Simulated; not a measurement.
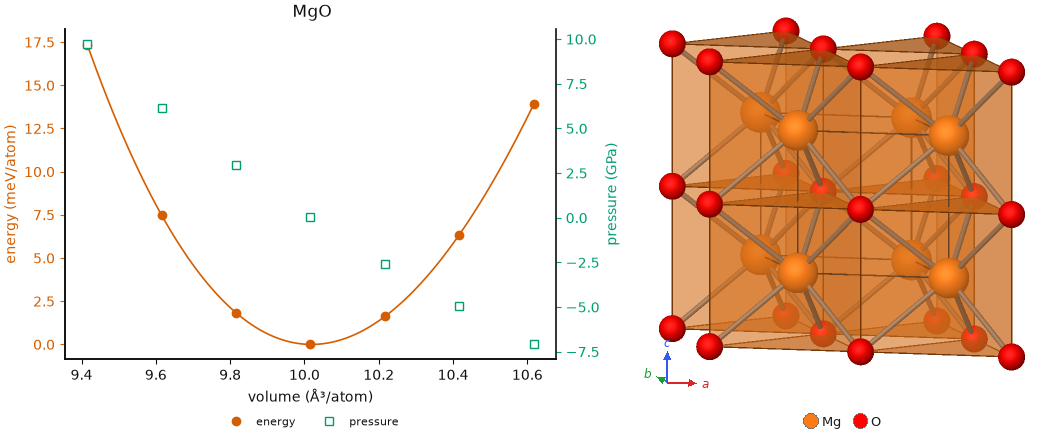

Plotted: energy and pressure against volume for MgO, space group P-6m2 (No. 187). The conventional cell is drawn beside the plot.

Starting cell:
```cif
data_structure
_symmetry_space_group_name_H-M 'P 1'
_symmetry_Int_Tables_number 1
_cell_length_a 2.9380
_cell_length_b 2.9380
_cell_length_c 2.6797
_cell_angle_alpha 90.000
_cell_angle_beta 90.000
_cell_angle_gamma 120.000
_cell_volume 20.03
loop_
_atom_site_label
_atom_site_type_symbol
_atom_site_fract_x
_atom_site_fract_y
_atom_site_fract_z
_atom_site_occupancy
Mg1 Mg 0.00000 0.00000 0.00000 1
O1 O 0.33333 0.66667 0.50000 1
```

How it was computed, with an electronic-structure code: all-electron LAPW DFT, no spin polarisation; energies at scaled volumes of the given cell, shape and fractions fixed, counted from the fit's minimum, third-order Birch-Murnaghan fit. Level: PBE.

```json
{"setting": "k mesh", "value": "10×10×10"}
{"setting": "occupations", "value": "Fermi–Dirac"}
{"setting": "smearing width", "value": "0.05 eV"}
{"setting": "potentials", "value": "all electron LAPW, scalar relativistic"}
{"setting": "program settings", "value": "basis error eV/atom 0.0005"}
```

Give the fitted equation-of-state parameters.

A third-order Birch–Murnaghan fit gives V0 = 10.02 Å³/atom, B0 = 138 GPa and B′ = 4.1.

What does the pressure do across the range?

It falls from 9.72 GPa at volume 9.41 Å³/atom to −7.09 GPa at 10.62 Å³/atom, and changes sign near 10.02 Å³/atom.

Caveats: the atomic fractions, and in a volume scan the shape, are frozen while scaling, which makes layered, chain and framework solids too stiff.

The PBE equation of state behind this (2 atoms in its input) took 28 s on one thread of AMD EPYC 9R45 (Zen 5). The host was shared with other jobs. The program was a development build.
